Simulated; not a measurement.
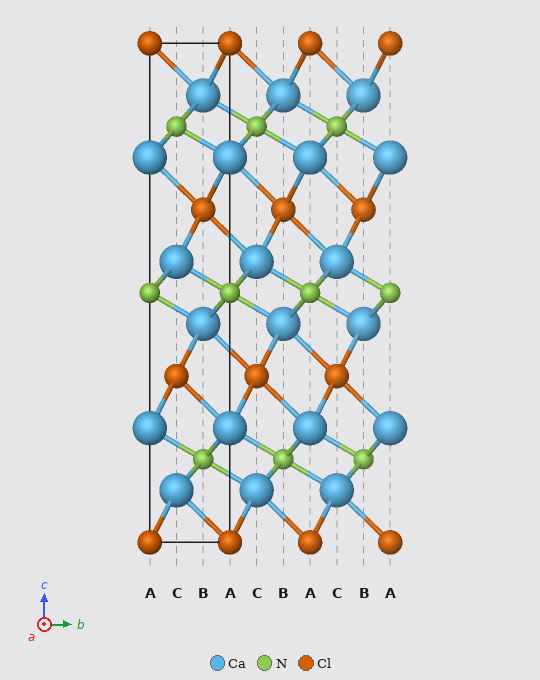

Projection along an edge of the hexagonal mesh, stacking direction c upwards. The dashed lines mark the three columns A (0, 0), B (1/3, 2/3) and C (2/3, 1/3). The sequence starts with the first layer at or above the cell's origin.

Ca₂NCl (space group R-3m, No. 166). Coordinates: the input geometry of an electronic-structure calculation (not necessarily at equilibrium).

Read off the stacking sequence over one period.

Cl(A) – Ca(C) – N(B) – Ca(A) – Cl(C) – Ca(B) – N(A) – Ca(C) – Cl(B) – Ca(A) – N(C) – Ca(B) (twelve layers in 19.73 Å).

Run time: the PBEsol single point behind this (16 atoms in its input) took 4 s (wall time) on 4 threads (processor not recorded). The program was a development build.
